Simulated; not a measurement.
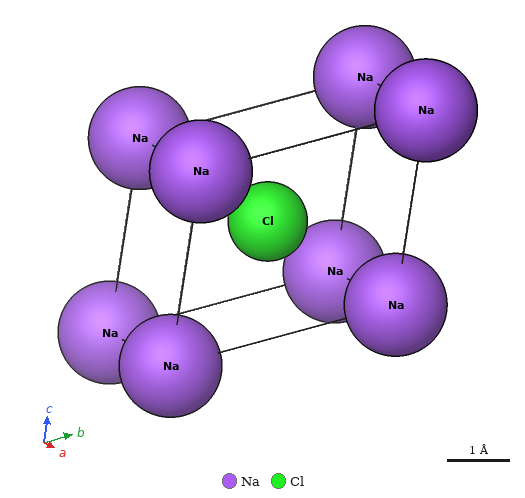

The crystal in a spheres-only representation, seen slightly off an axis. Thin lines show the simulation cell, with boundary atoms drawn in all their periodic places.

The calculation's input:
```yaml
crystal:
  lattice:
    - [0.0, 2.81759125, 2.83175]
    - [2.83175, 0.0, 2.83175]
    - [2.83175, 2.81759125, 0.0]
  atoms:
    - { symbol: Na, position: [0.0, 0.0, 0.0] }
    - { symbol: Cl, position: [0.5, 0.5, 0.5] }
basis:
  ecutwfc: 420
kpoints:
  mp_grid: { grid: [8, 8, 8] }
hamiltonian:
  xc: pbe
scf:
  occupations: { method: gaussian, width: 0.05 }
output:
  forces: true
  stress: true
  eigenvalues: true
  write_density: true
  write_potential: true
  elf: true
  volumetric_format: npy
```
Run as:
```sh
dft run input.yaml --threads 1 --pin off --max-ram 2560MiB --backend cpu --events-out ev --progress --plain --runs-dir out
```

The calculation used DFT PBE, scalar-relativistic, plane waves, PAW, with a cutoff energy of 420 eV, an 8×8×8 sampling of the Brillouin zone, Gaussian smearing of 0.05 eV, no spin polarisation.

What does the calculation say: metal or gapped?

An insulator at this level, with a gap of 5.08 eV on the k-mesh (the true edges may lie between mesh points, so the gap can be somewhat smaller).

Give the pressure and its sign.

The computed pressure is 0.6 GPa (compressed: it would expand).

Provenance: a measured structure from the Crystallography Open Database. The cell was then strained or its atoms displaced on purpose. It was run through an electronic-structure code as a DFT input.

The PBE single point behind this (2 atoms in its input) took 2.7 s of wall time on one thread of Arm Neoverse V1, with a peak memory of 0.3 GiB. The host was shared, so the time is rough. The program was a development build.
